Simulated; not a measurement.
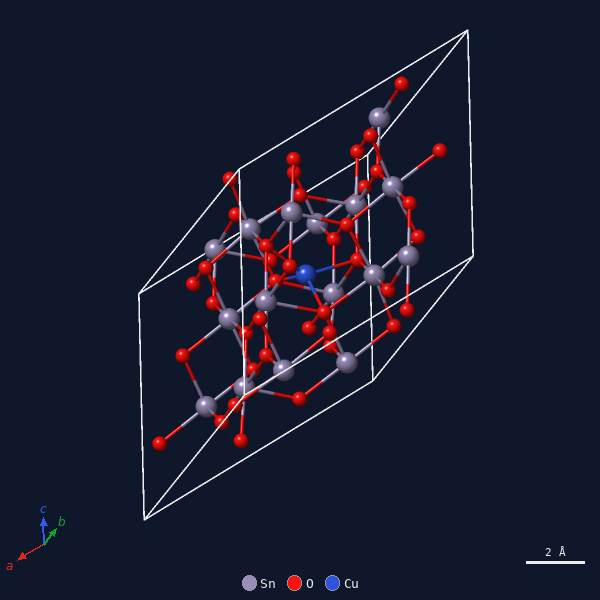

A ball-and-stick rendering, viewed from a general direction. The wireframe shows the supercell. The host is SnO$_{2}$, in a cell of 48 sites, and the cell carries a charge of +1.

> Name the defect and give its surroundings.

An interstitial copper atom. It is bonded to four O at about 2.0 Å. Not all metal-metal contacts are counted.

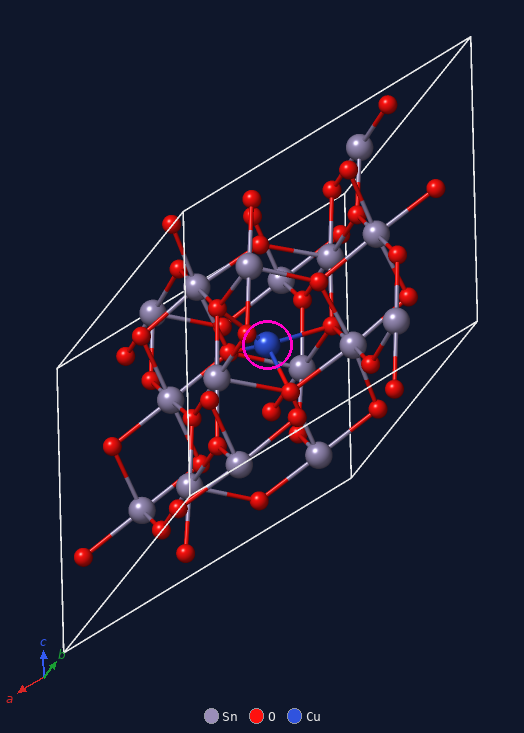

The same cell with a ring at the defect's site.

Provenance: a structure listed in the Materials Project, repeated into a supercell with a point defect put in. Earlier steps of the study may have refined or changed the cell and positions. It was set up as input for a calculation with the program.

The PBE relaxation behind this (49 atoms in its input) was stopped at its time limit after 5.2 min of wall time on 4 threads of AMD EPYC 7R43 (Zen 3), with a peak memory of 3.5 GiB. The machine was shared, and the program was a development build.
